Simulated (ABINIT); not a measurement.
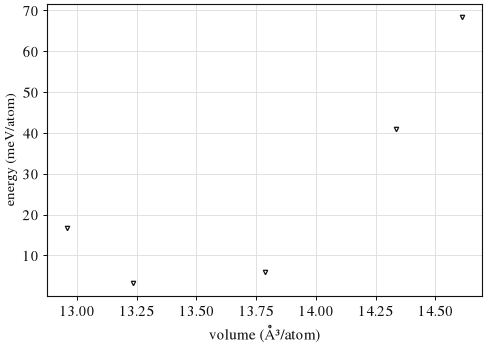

The figure shows the energy against volume for WO₃, space group Pm-3m (No. 221).

Starting cell:
```xyz
4
Lattice="3.8062 0.0000 0.0000 0.0000 3.8062 0.0000 0.0000 0.0000 3.8062" Properties=species:S:1:pos:R:3 pbc="T T T"
W     0.0000    0.0000    0.0000
O     1.9031    0.0000    0.0000
O     0.0000    1.9031    0.0000
O     0.0000    0.0000    1.9031
```

Method: plane-wave DFT, no spin polarisation; energies at scaled volumes of the given cell, shape and fractions fixed, counted from the fit's minimum, third-order Birch-Murnaghan fit (ABINIT 10.8.3). Level: LDA.

| setting | value |
| --- | --- |
| k mesh | 7×7×7 |
| occupations | Fermi–Dirac |
| smearing width | 0.05 eV |
| potentials | JTH PAW LDA v2.0 |
| wave cutoff | 625.9 eV |
| program settings | ecut fine grid 1224.51 eV |

The points at volume 13.51 Å³/atom and 14.06 Å³/atom are left out of the plot. What values does the calculation give there?

```json
{"volume (Å³/atom)": "13.51", "energy (meV/atom)": "0.12"}
{"volume (Å³/atom)": "14.06", "energy (meV/atom)": "19.83"}
```

Limits of the calculation: pressures at fixed basis lie under the slope of the energies.

Timing: a run of the LDA equation of state behind this (4 atoms in its input) needed 4.1 min (wall time) on one thread of Arm Neoverse N1. The command was `abinit run.abi > log 2>&1`. The host was shared with other jobs, which can slow a run.
